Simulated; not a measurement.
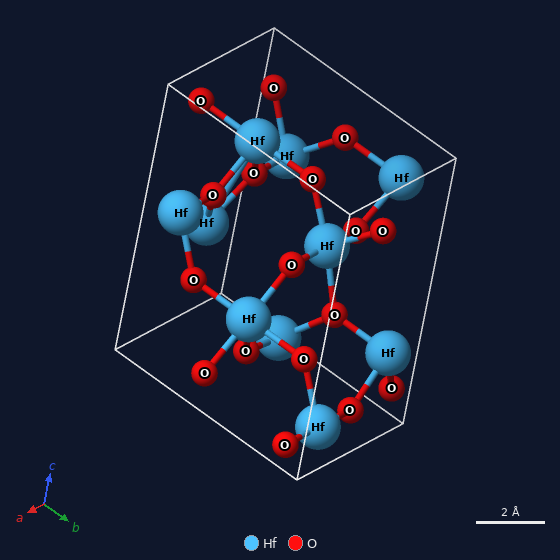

This ball-and-stick model is shown slightly off an axis. The parallelepiped is the supercell. The host is HfO$_{2}$, in a cell of 24 sites, and the cell carries a charge of +1.

Where does the cell differ from the host, and how?

Answer. An oxygen vacancy. Around the empty site lie three Hf and one O at about 2.2 to 2.6 Å.

Results below were computed with DFT PBEsol, scalar-relativistic, plane waves, PAW; the settings were a basis cut at 420 eV, 2×2×2 k-points, Gaussian smearing of 0.01 eV, collinear spins.

Does the defective cell carry a moment?

Answer. No net moment in this solution; with an odd number of electrons that comes from partly filled bands.

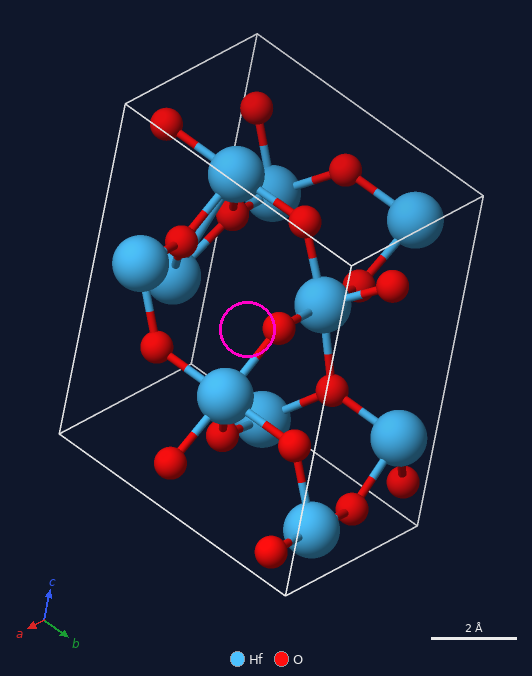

The same cell with a ring at the defect's site.

The atoms were relaxed in the host's cell with DFT PBEsol, scalar-relativistic, plane waves, PAW.

The PBEsol relaxation behind this (23 atoms in its input) took 2.9 min of wall time on 4 threads of AMD EPYC 7R43 (Zen 3), with a peak memory of 1.7 GiB. The machine was shared, and the program was a development build.
